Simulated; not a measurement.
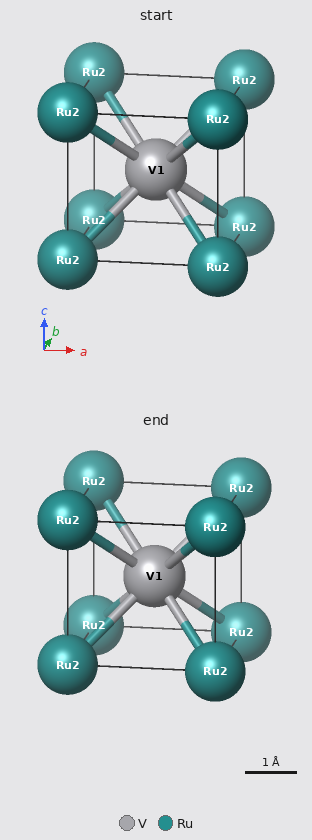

The structure of solid VRu (a generated structure, set up in Pm-3m) (coarse preliminary run) before (top) and after (bottom) a relaxation, at one scale.

A ball-and-stick model of the cell of the calculation, seen slightly off an axis.

Case: Ta → V on all its sites, cell and atoms relaxed.

Theory: DFT PBEsol, scalar-relativistic, plane waves, PAW.

The input:
```yaml
crystal:
  lattice:
    - [3.0225841368, 0.0, 0.0]
    - [0.0, 3.0225841368, 0.0]
    - [0.0, 0.0, 3.0225841368]
  atoms:
    - { symbol: V, position: [0.5, 0.5, 0.5], spin: 0.27 }
    - { symbol: Ru, position: [0.0, 0.0, 0.0] }
basis:
  ecutwfc: 420
kpoints:
  mp_grid: { grid: [6, 6, 6] }
hamiltonian:
  xc: pbesol
scf:
  occupations: { method: gaussian, width: 0.1 }
output:
  forces: true
  stress: true
  eigenvalues: true
  populations: true
magnetization:
  spin_polarized: true
relax:
  adjacent_minimum: "off"
  f_tol: 0.05
  max_steps: 60
  cell: { stress_tol: 0.5 }
```

Run as
```bash
dft run input.yaml --threads 1 --pin off --max-ram 2560MiB --backend cpu --events-out ev --progress --plain --runs-dir out
```

### Describe what moved and what it gained.

The atoms keep their places relative to the cell (all moves are under 0.005 Å). The drawn cell changes as follows: a = b = c 3.023 → 2.970 Å (−1.7 %); the volume changes by −5.1 %. Near-neighbour distances that change, for instance: V1–V1 3.023 → 2.970 Å, V1–Ru2 2.618 → 2.572 Å. The space group stays Pm-3m (No. 221). After 3 accepted moves (4 points after the start) the energy has fallen by 29.9 meV per atom. All forces vanish by symmetry, so only the cell relaxes. Pressure: −12.86 GPa at the start and 0.01 GPa at the end. The SCF was repeated once at an unchanged geometry on a basis and grid sized afresh for the cell, which shifted the energy by 0.3 meV per atom at most.

A run of the PBEsol cell relaxation behind this (2 atoms in its input) took 13 s on one thread of Intel Xeon Platinum 8488C (Sapphire Rapids), with a peak memory of 0.36 GiB. The host was shared with other jobs. The program was a development build.
